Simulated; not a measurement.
**CuMo$_{12}$Te$_{24}$: one change and its effect**

System: CuMo$_{12}$Te$_{24}$ (defect cell, 37 atoms in the cell).
Method of the first run: DFT PBE, scalar-relativistic, plane waves, PAW, spin-polarised.

The structure derives from an entry of the Crystallography Open Database. Text and figures count atoms from 1; the logs count them from 0 in places.

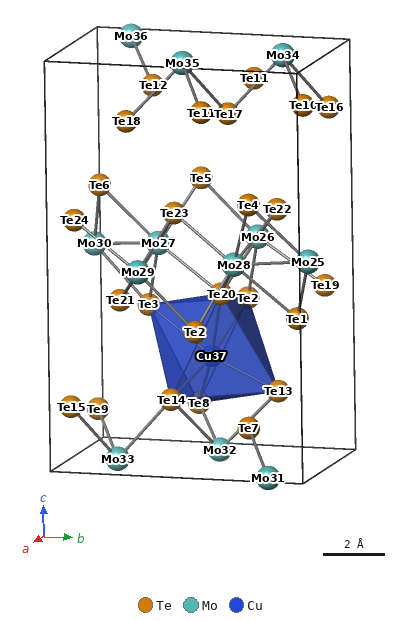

Fig. 1: The input geometry (polyhedral view of the cell of the calculation, seen slightly off an axis; polyhedra are completed across the faces of the cell; atoms are numbered from 1 in the order of the input). An atom can appear more than once, as a periodic image.

### Input file, the first run
```yaml
crystal:
  lattice:
    - [-6.33, 3.469, 0.0]
    - [-6.33, -6.938, 0.0]
    - [-0.946795, 0.0, 13.827624]
  atoms:
    - { symbol: Te, position: [0.5303363855, 0.8889982084, 0.3603689292] }
    - { symbol: Te, position: [0.8876592632, 0.5583441431, 0.3474784788] }
    - { symbol: Te, position: [0.2080645789, 0.2329090243, 0.3478755409], spin: 0.2 }
    - { symbol: Te, position: [0.7739591891, 0.7532614862, 0.653327614] }
    - { symbol: Te, position: [0.104055054, 0.4254626922, 0.6536598757] }
    - { symbol: Te, position: [0.4291533146, 0.0914774626, 0.6537286411] }
    - { symbol: Te, position: [0.7052597475, 0.726762248, 0.1031314533] }
    - { symbol: Te, position: [0.0351238356, 0.389226295, 0.0989683147] }
    - { symbol: Te, position: [0.3730976669, 0.0602829366, 0.1025430858] }
    - { symbol: Te, position: [0.6609838496, 0.9509508065, 0.8926852064] }
    - { symbol: Te, position: [0.9962902903, 0.6176941818, 0.8931936998] }
    - { symbol: Te, position: [0.3283343705, 0.2855972989, 0.8939581876] }
    - { symbol: Te, position: [0.2111697888, 0.7414979001, 0.152336246] }
    - { symbol: Te, position: [0.5631968132, 0.3898800206, 0.1504232752], spin: 0.2 }
    - { symbol: Te, position: [0.873795372, 0.0583817521, 0.149354609] }
    - { symbol: Te, position: [0.1563314341, 0.9468207263, 0.8461981699] }
    - { symbol: Te, position: [0.482667418, 0.6150925743, 0.8475769934] }
    - { symbol: Te, position: [0.8234626476, 0.2829671541, 0.847190107] }
    - { symbol: Te, position: [0.0272769672, 0.8935628176, 0.3992973401] }
    - { symbol: Te, position: [0.3735525295, 0.5544525006, 0.3975432722], spin: 0.2 }
    - { symbol: Te, position: [0.6950272867, 0.221521388, 0.3987836381] }
    - { symbol: Te, position: [0.2900355608, 0.7634106403, 0.6027267103] }
    - { symbol: Te, position: [0.613034281, 0.4235535586, 0.6104331361] }
    - { symbol: Te, position: [0.9338242284, 0.095250323, 0.6100389372] }
    - { symbol: Mo, position: [0.6818948095, 0.966748095, 0.5139232367] }
    - { symbol: Mo, position: [0.0315881766, 0.6312268925, 0.5104341315] }
    - { symbol: Mo, position: [0.3501137946, 0.3039637783, 0.5117802777] }
    - { symbol: Mo, position: [0.6432630639, 0.6629335448, 0.494115872] }
    - { symbol: Mo, position: [0.9532167048, 0.348078801, 0.4920591702] }
    - { symbol: Mo, position: [0.2628851777, 0.0320220862, 0.4953723638] }
    - { symbol: Mo, position: [0.9808537239, 0.8594000836, 0.008439891] }
    - { symbol: Mo, position: [0.3138221741, 0.5276125793, 0.0120379076] }
    - { symbol: Mo, position: [0.6482762799, 0.1934091939, 0.0076075553] }
    - { symbol: Mo, position: [0.3862499754, 0.8161668744, 0.9882267732] }
    - { symbol: Mo, position: [0.7159096443, 0.4870365102, 0.9865595654] }
    - { symbol: Mo, position: [0.0535373126, 0.1455985984, 0.9870581458] }
    - { symbol: Cu, position: [0.2275762081, 0.4828226073, 0.2313477089], spin: 0.2 }
magnetization:
  spin_polarized: true
basis:
  ecutwfc: 420
  fft_grid_basis: typed
kpoints:
  mp_grid: { grid: [2, 1, 1] }
hamiltonian:
  xc: pbe
  pseudopotentials: { kind: paw }
scf:
  occupations: { method: gaussian, width: 0.05 }
output:
  forces: true
  stress: false
  eigenvalues: true
  bader: true
  write_density: true
  volumetric_format: npy
  populations: true
```

Command:
```bash
dft run input.yaml --threads 8 --pin off --max-ram 16384MiB --backend cpu --events-out ev --progress --plain --runs-dir out
```

Hardware: 8 threads of AMD EPYC (Zen 5), 32 GiB of memory available, shared host.

### Output, shortened to warnings, some set-up lines, iterations and results (the first run)
```
WARN: the starting moments were not kept: the SCF closed with an absolute magnetisation of 8.7e-6 μB, where they sum to 0.8 μB in size (4 sites). That is at most 0.1 of that sum. Measured as dr2_m measures the in/out step, that magnetisation stands 2.2e-12 eV from none, at or under the dr2_threshold of 1.0e-7 eV: it is no larger than a step whose dr2_m would equal this threshold. The system may …
Basis set: ecut = 420 eV, 17775 PW (Γ), exchange–correlation on 100×128×192 points (8 copies of the dense FFT grid, shifted against one another)
Symmetry: 1 space group operations
k-points: 2
Initial density: superposition of atomic densities (chi_scale 0.1, normalization cell)
[...]
SCF iter   1: F=—  HF=-233633.032648 eV  |F-HF|=—  |Δ(HF+E_count)|=         —  Δρ=3.42e-2 (↑3.42e-2 ↓3.42e-2)  dr2=4.79e1  dr2_m=1.09e-2  M=0.034 μB ∫|m|=0.153 μB  β_m=0.30  …
SCF iter   2: F=—  HF=-233629.127636 eV  |F-HF|=—  |Δ(HF+E_count)|=    3.91e0  Δρ=2.06e-2 (↑2.05e-2 ↓2.06e-2)  dr2=1.55e1  dr2_m=6.19e-3  M=0.000 μB ∫|m|=0.120 μB  β_m=0.30  …
SCF iter   3: F=—  HF=-233626.433622 eV  |F-HF|=—  |Δ(HF+E_count)|=    2.69e0  Δρ=1.10e-2 (↑1.10e-2 ↓1.09e-2)  dr2=6.96e0  dr2_m=3.54e-3  M=0.000 μB ∫|m|=0.097 μB  β_m=0.41  …
SCF iter   4: F=—  HF=-233625.106332 eV  |F-HF|=—  |Δ(HF+E_count)|=    1.33e0  Δρ=6.33e-3 (↑6.31e-3 ↓6.33e-3)  dr2=1.76e0  dr2_m=7.58e-4  M=0.000 μB ∫|m|=0.051 μB  β_m=0.46  …
SCF iter   5: F=—  HF=-233624.727808 eV  |F-HF|=—  |Δ(HF+E_count)|=   3.79e-1  Δρ=2.41e-3 (↑2.29e-3 ↓2.41e-3)  dr2=2.66e-1  dr2_m=7.45e-5  M=-0.000 μB ∫|m|=0.016 μB  β_m=0.52 …
[... 10 lines ...]
SCF iter  16: F=—  HF=-233624.714178 eV  |F-HF|=—  |Δ(HF+E_count)|=   3.85e-7  Δρ=2.99e-6 (↑2.96e-6 ↓2.99e-6)  dr2=6.01e-7  dr2_m=2.43e-11  M=-0.000 μB ∫|m|=0.000 μB  …
SCF iter  17: F=—  HF=-233624.714178 eV  |F-HF|=—  |Δ(HF+E_count)|=   2.44e-7  Δρ=2.26e-6 (↑2.26e-6 ↓2.23e-6)  dr2=5.33e-7  dr2_m=8.38e-12  M=-0.000 μB ∫|m|=0.000 μB  …
SCF iter  18: F=—  HF=-233624.714178 eV  |F-HF|=—  |Δ(HF+E_count)|=   5.22e-8  Δρ=2.62e-6 (↑2.60e-6 ↓2.62e-6)  dr2=5.56e-7  dr2_m=4.03e-12  M=-0.000 μB ∫|m|=0.000 μB  …
SCF iter  19: F=-233624.714178 eV  HF=-233624.714178 eV  |F-HF|=4.50e-8  |Δ(HF+E_count)|=   1.20e-8  Δρ=1.05e-6 (↑1.04e-6 ↓1.05e-6)  dr2=5.83e-8  dr2_m=1.28e-12  M=-0.000 μB …
SCF 1 converged in 19 iterations: F = -233624.714178 eV  dr2 = 5.83e-8
WARN: the starting moments were not kept: the SCF closed with an absolute magnetisation of 8.7e-6 μB, where they sum to 0.8 μB in size (4 sites). That is at most 0.1 of that sum. Measured as dr2_m measures the in/out step, that magnetisation stands 2.2e-12 eV from none, at or under the …
SCF converged after 19 iterations
Magnetization: -0.0000 μB (285.5000 up, 285.5000 down)
Absolute magnetization: 0.0000 μB (∫|ρ↑−ρ↓|, with the PAW one-centre terms)
Spin contamination: 0.0000 ħ² per cell (⟨S²⟩ above its minimum at these occupations)
[...]
```

The input of the second run differs as follows (lines with − go, lines with + come):
```diff
+total_charge: 1
```

Predict how the results change.

The total energies belong to different systems, so their difference says nothing on which is more stable or more accurate. The largest force goes from 0.037 to 0.335 eV/Å. A charged cell is computed with a uniform neutralising background, so its energy and pressure depend on the cell and aren't those of a real crystal. The number of SCF iterations is the same.

### Output, shortened to warnings, some set-up lines, iterations and results (the second run)
```
WARN: the starting moments were not kept: the SCF closed with an absolute magnetisation of 8.9e-5 μB, where they sum to 0.8 μB in size (4 sites). That is at most 0.1 of that sum. Measured as dr2_m measures the in/out step, that magnetisation stands 1.4e-10 eV from none, at or under the dr2_threshold of 1.0e-7 eV: it is no larger than a step whose dr2_m would equal this threshold. The system may …
Basis set: ecut = 420 eV, 17775 PW (Γ), exchange–correlation on 100×128×192 points (8 copies of the dense FFT grid, shifted against one another)
Symmetry: 1 space group operations
k-points: 2
Initial density: superposition of atomic densities (chi_scale 0.1, normalization cell)
[...]
SCF iter   1: F=—  HF=-233644.987783 eV  |F-HF|=—  |Δ(HF+E_count)|=         —  Δρ=2.93e-2 (↑2.93e-2 ↓2.91e-2)  dr2=3.69e1  dr2_m=1.11e-2  M=0.020 μB ∫|m|=0.151 μB  β_m=0.30  …
SCF iter   2: F=—  HF=-233641.369227 eV  |F-HF|=—  |Δ(HF+E_count)|=    3.62e0  Δρ=1.83e-2 (↑1.82e-2 ↓1.83e-2)  dr2=1.47e1  dr2_m=5.98e-3  M=0.021 μB ∫|m|=0.110 μB  β_m=0.33  …
SCF iter   3: F=—  HF=-233639.166050 eV  |F-HF|=—  |Δ(HF+E_count)|=    2.20e0  Δρ=1.18e-2 (↑1.18e-2 ↓1.18e-2)  dr2=7.91e0  dr2_m=2.89e-3  M=0.054 μB ∫|m|=0.092 μB  β_m=0.38  …
SCF iter   4: F=—  HF=-233637.575270 eV  |F-HF|=—  |Δ(HF+E_count)|=    1.59e0  Δρ=3.98e-3 (↑3.96e-3 ↓3.98e-3)  dr2=7.43e-1  dr2_m=2.84e-4  M=0.018 μB ∫|m|=0.042 μB  β_m=0.43  …
SCF iter   5: F=—  HF=-233637.454701 eV  |F-HF|=—  |Δ(HF+E_count)|=   1.21e-1  Δρ=1.53e-3 (↑1.53e-3 ↓1.52e-3)  dr2=1.09e-1  dr2_m=2.90e-5  M=0.008 μB ∫|m|=0.018 μB  β_m=0.61  …
[... 10 lines ...]
SCF iter  16: F=—  HF=-233637.459579 eV  |F-HF|=—  |Δ(HF+E_count)|=   8.23e-8  Δρ=4.51e-6 (↑4.50e-6 ↓4.51e-6)  dr2=1.32e-6  dr2_m=2.49e-10  M=0.000 μB ∫|m|=0.000 μB  β_m=0.43 …
SCF iter  17: F=—  HF=-233637.459579 eV  |F-HF|=—  |Δ(HF+E_count)|=   2.13e-8  Δρ=1.45e-6 (↑1.45e-6 ↓1.41e-6)  dr2=1.20e-7  dr2_m=1.76e-10  M=0.000 μB ∫|m|=0.000 μB  β_m=0.63 …
SCF iter  18: F=—  HF=-233637.459579 eV  |F-HF|=—  |Δ(HF+E_count)|=   8.30e-8  Δρ=1.91e-6 (↑1.87e-6 ↓1.91e-6)  dr2=1.83e-7  dr2_m=8.71e-11  M=0.000 μB ∫|m|=0.000 μB  β_m=0.63 …
SCF iter  19: F=-233637.459579 eV  HF=-233637.459579 eV  |F-HF|=4.85e-8  |Δ(HF+E_count)|=   9.43e-9  Δρ=7.92e-7 (↑7.92e-7 ↓7.08e-7)  dr2=5.97e-8  dr2_m=3.59e-11  M=0.000 μB …
SCF 1 converged in 19 iterations: F = -233637.459579 eV  dr2 = 5.97e-8
WARN: the starting moments were not kept: the SCF closed with an absolute magnetisation of 8.9e-5 μB, where they sum to 0.8 μB in size (4 sites). That is at most 0.1 of that sum. Measured as dr2_m measures the in/out step, that magnetisation stands 1.4e-10 eV from none, at or under the …
SCF converged after 19 iterations
Magnetization: 0.0001 μB (285.0000 up, 285.0000 down)
Absolute magnetization: 0.0001 μB (∫|ρ↑−ρ↓|, with the PAW one-centre terms)
Spin contamination: 0.0000 ħ² per cell (⟨S²⟩ above its minimum at these occupations)
[...]
```

### The two runs side by side

```tsv
quantity	the first run	the second run
outcome	converged	converged
free energy per atom (eV)	−6314.1815	−6314.5259
energy per atom, smearing taken to zero (eV)	−6314.1815	−6314.5256
gap on the mesh (eV)	0.00	0.00
net moment of the cell (μB)	0.00	0.00
absolute moment of the cell (μB)	0.00	0.00
largest force (eV/Å)	0.037	0.335
SCF iterations	19	19
irreducible k-points	2	2
plane waves at Γ	17775	17775
wall time (shared host)	46 s	38 s
```

For both runs: Warnings: starting moments were lost or changed. The k-point mesh may be coarse for a cell of this size, so the results may not be converged. For the second run: The cell is charged and computed with a neutralising background, so its energy and pressure depend on the cell and aren't those of a real crystal.
